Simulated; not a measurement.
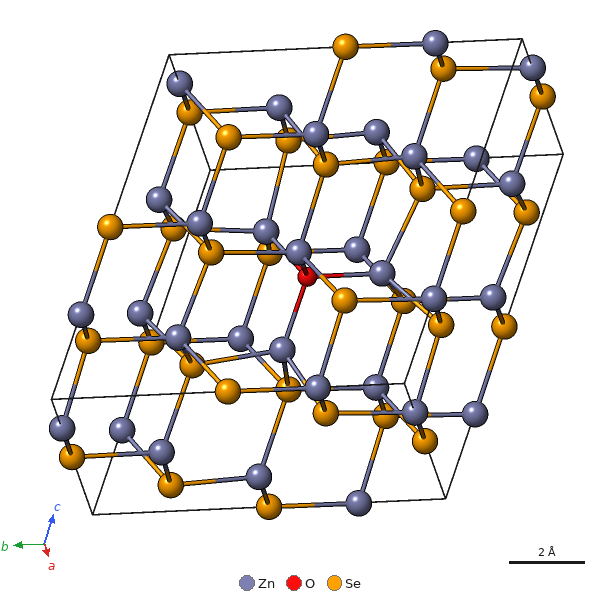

The figure gives a ball-and-stick picture of the atoms, viewed from a general direction. Thin lines show the supercell, with boundary atoms drawn in all their periodic places. The host is ZnSe, in a cell of 32 sites, and the cell is neutral.

Q: Name the defect and give its surroundings.

A: Oxygen on a selenium site (a substitutional impurity). It is bonded to four Zn in a tetrahedral arrangement at about 2.1 Å.

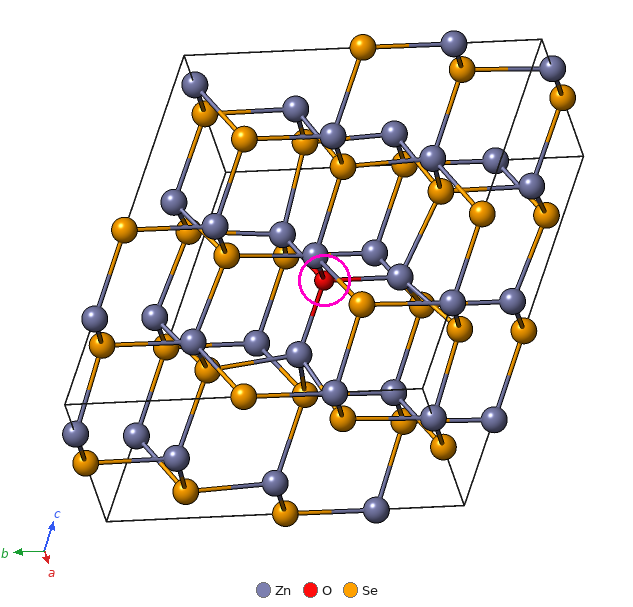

The same cell with a ring at the defect's site.

The atoms were relaxed in the host's cell with DFT PBEsol, scalar-relativistic, plane waves, PAW.

Run time: the PBEsol relaxation behind this (32 atoms in its input) took 68 s of wall time on 8 threads of Arm Neoverse V1, with a peak memory of 2.2 GiB. The machine was shared with other jobs. The program was a development build.
